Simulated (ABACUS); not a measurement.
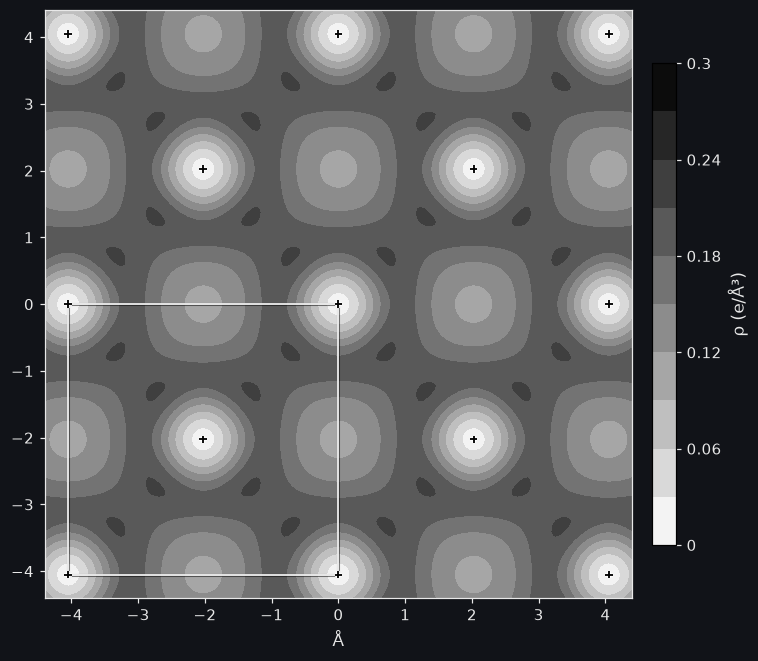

The valence charge density (pseudo) on a plane through atoms (crosses mark nuclei in the plane).

The calculation used Kohn-Sham DFT of a periodic cell, PBE, PseudoDojo NC SR 0.4.1 PBE standard in ABACUS 3.10.1.

Candidates:
A. Al, a = 4.05 Å, b = 4.05 Å, c = 4.05 Å, α = 90.00°, β = 90.00°, γ = 90.00°. Space group Fm-3m.
B. AlAs, a = 6.93 Å, b = 4.00 Å, c = 4.00 Å, α = 90.00°, β = 125.26°, γ = 90.00°. Space group P1; changed on purpose from its base cell (atoms moved at random by about 0.05 A); not relaxed (largest force 0.7 eV/Å); computed pressure about 3 GPa in this cell.
C. SnP, a = 5.56 Å, b = 5.56 Å, c = 5.56 Å, α = 90.00°, β = 90.00°, γ = 90.00°. Space group Fm-3m; a cell that goes back to a database of computed crystals (as listed there, or changed since), not necessarily the ambient phase.

> Which candidate gave the map?

Candidate A: Al on the (100) plane of the conventional cell, which holds Al. Al–Al (2.86 Å): ρ at the midpoint is about 0.2 e/Å³.

Cost: 3 timed runs behind this (PBE single point) took 2.2 to 62 s of wall time each, on 4 MPI ranks of various Intel Xeon processors. Launch command: `OMP_NUM_THREADS=1 mpirun -np 4 abacus > log`. The hosts were shared with other jobs, which can slow a run.
